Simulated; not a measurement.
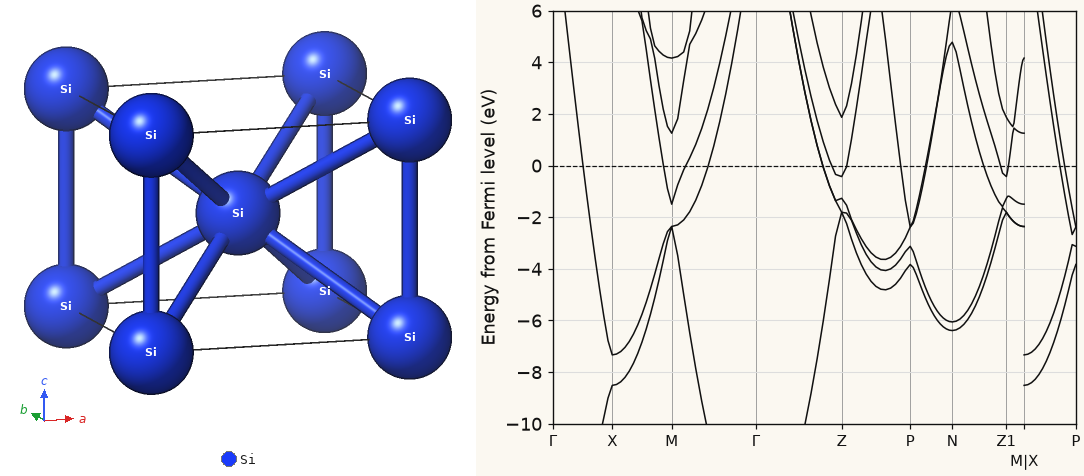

Band structure of Si, space group I4/mmm (No. 139), 1 atom in the primitive cell (a = 3.254 Å, c = 2.641 Å (tetragonal axes)), beside the structure. Computed with an electronic-structure code: LDA, built-in PAW, no spin polarisation, no spin-orbit coupling, 13×13×13 k mesh, 420 eV cutoff, Fermi-Dirac smearing of 0.05 eV. Energies are counted from the Fermi level.

A metal: 3 bands cross the Fermi level along this path. Bands cross the Fermi level on every line of the path.

The PAW data sets were made with another functional. This isn't the form of Si at room conditions, which is diamond. In reduced coordinates of the cell that was run, X is (0, 0, 0.5), M is (−0.5, 0.5, 0.5), Z is (0.415, 0.415, −0.415), P is (0.25, 0.25, 0.25), N is (0, 0.5, 0) and Z1 is (−0.415, 0.585, 0.415).

The LDA band structure behind this took 1.3 s (wall time) on 2 threads of Arm Neoverse V2, with a peak memory of 0.26 GiB. The host was shared with other jobs. The program was a development build.
